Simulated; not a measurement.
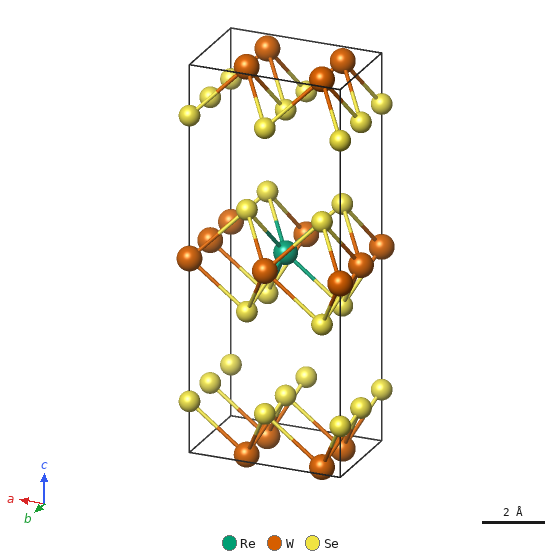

The figure gives a ball-and-stick picture of the atoms, viewed from a general direction. The frame is the supercell; atoms at its boundary are shown with their periodic copies. The host is WSe₂, in a cell of 24 sites, and the cell carries a charge of +1.

How does this supercell depart from the perfect host?

Answer. Rhenium on a tungsten site (a substitutional impurity). It is bonded to six Se in a trigonal prismatic arrangement at about 2.5 Å. Some metal-metal contacts may not be counted.

Theory: DFT PBE+D3(BJ), scalar-relativistic, plane waves, PAW. Numerical settings: E_cut = 420 eV, k-point mesh 3×3×2, Gaussian smearing of 0.01 eV, collinear spins.

Does the defect carry a magnetic moment?

Answer. No net moment in this solution.

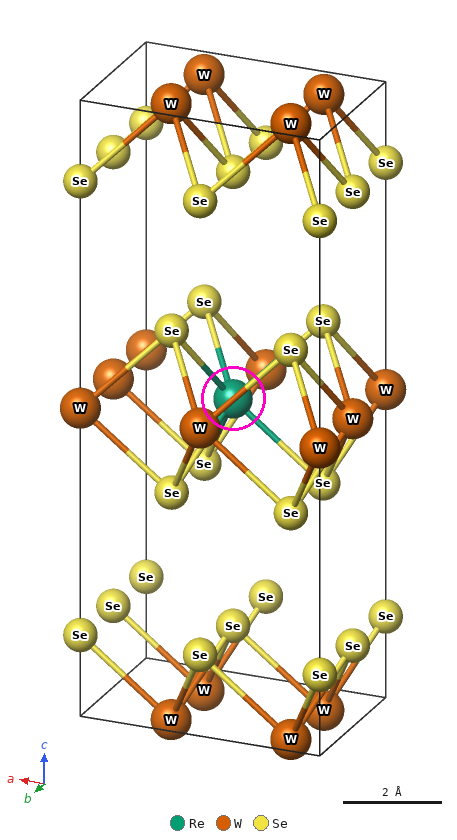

The same cell with a ring at the defect's site.

The atoms were relaxed in the host's cell with DFT PBE+D3(BJ), scalar-relativistic, plane waves, PAW.

Cost: the PBE+D3(BJ) relaxation behind this (24 atoms in its input) took 2.8 min of wall time on 4 threads of Intel Xeon 6975P-C (Granite Rapids), with a peak memory of 3.1 GiB. The machine was shared, so the time is rough. The program was a development build.
